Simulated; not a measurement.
Start from this file.

```
Cd Te
1.0
     5.20360    0.00000    0.00000
     0.00000    5.20360    0.00000
     0.00000    0.00000    5.20281
Cd Te
2 2
Direct
  0.00000 0.00000 0.00000
  0.50000 0.50000 0.50000
  0.50000 0.00000 0.25000
  0.00000 0.50000 0.75000
```

Q: What would you see if this were drawn?

A: The stoichiometry is CdTe. Space group I-4m2 (No. 119), lattice body-centred tetragonal. The cell has 4 atoms, namely 2 Cd, 2 Te. Cd sits among four Te in a distorted tetrahedral arrangement at 2.91 Å. Te is linked to four Cd in a distorted tetrahedral arrangement at 2.91 Å. The bonds build a three-dimensional framework.

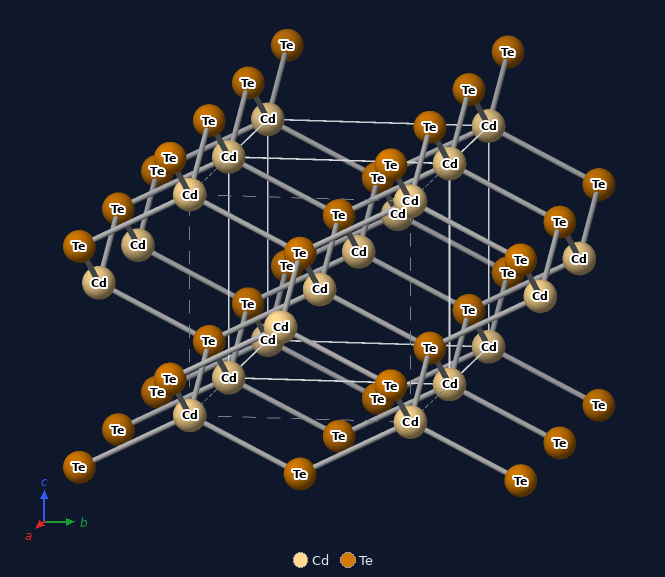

A ball-and-stick rendering, viewed slightly off an axis. The solid box is one conventional unit cell, and 2×1×1 cells are shown. Every bond is drawn to its end, so some atoms lie outside the box.

Its origin is a structure as deposited in the Crystallography Open Database. The cell was then strained or its atoms displaced on purpose. A calculation with the program used it as input.

Run time: the r2SCAN single point behind this (2 atoms in its input) needed 35 s (wall time) on one thread of Intel Xeon at 2.5 GHz (Skylake/Cascade Lake), with a peak memory of 0.65 GiB. The host was shared with other jobs. The program was a development build.
